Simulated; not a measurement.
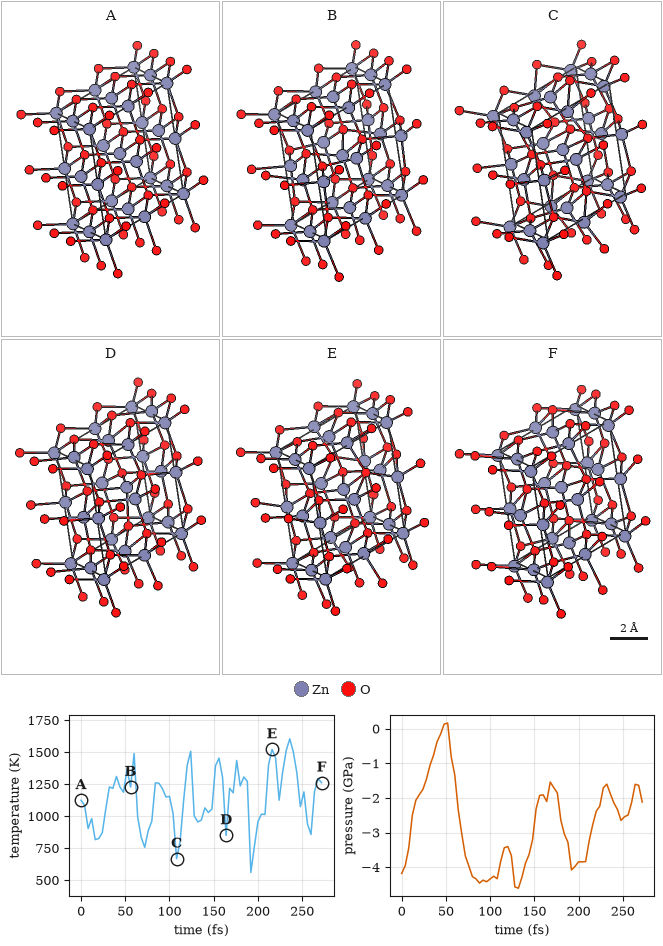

A Born-Oppenheimer molecular dynamics run of a 16-atom cell of ZnO (set up in F-43m), 272 fs long. Frames (A at 0 fs, B at 56 fs, C at 108 fs, D at 164 fs, E at 216 fs, F at 272 fs) and the history of the run. Style: ball-and-stick. Shown: the reduced simulation cell, slightly off an axis. Bonds to atoms that aren't drawn are left out. Lengths and directions refer to the drawn axes.

Computed with DFT PBE, scalar-relativistic, plane waves, PAW. Run with plane-wave cutoff 420 eV; k-point mesh 2 × 2 × 2; Fermi-Dirac smearing 0.103 eV; volume 1.04 times that of the reference crystal; Langevin thermostat (NVT); set temperature 1200 K; time step 4 fs; friction 0.05 per fs.

> Describe the run.

Over the second half the temperature averages 1192 K (spread ±238 K). The potential energy in the second half lies on average 125 meV per atom above the first frame. The mean pressure there is −2.6 GPa. Root-mean-square distances from the starting positions over the second half, with the common drift of all atoms taken out: O 0.24 Å, Zn 0.24 Å. That is small against the typical shortest distance between atoms in the first frame, about 2.0 Å: the atoms vibrate about their sites and the arrangement holds. The time step of 4 fs is long for the fastest vibrations here (lightest element oxygen). The run was cut off by its time limit after 68 steps.

The run took roughly 14 core-minutes on a shared host.
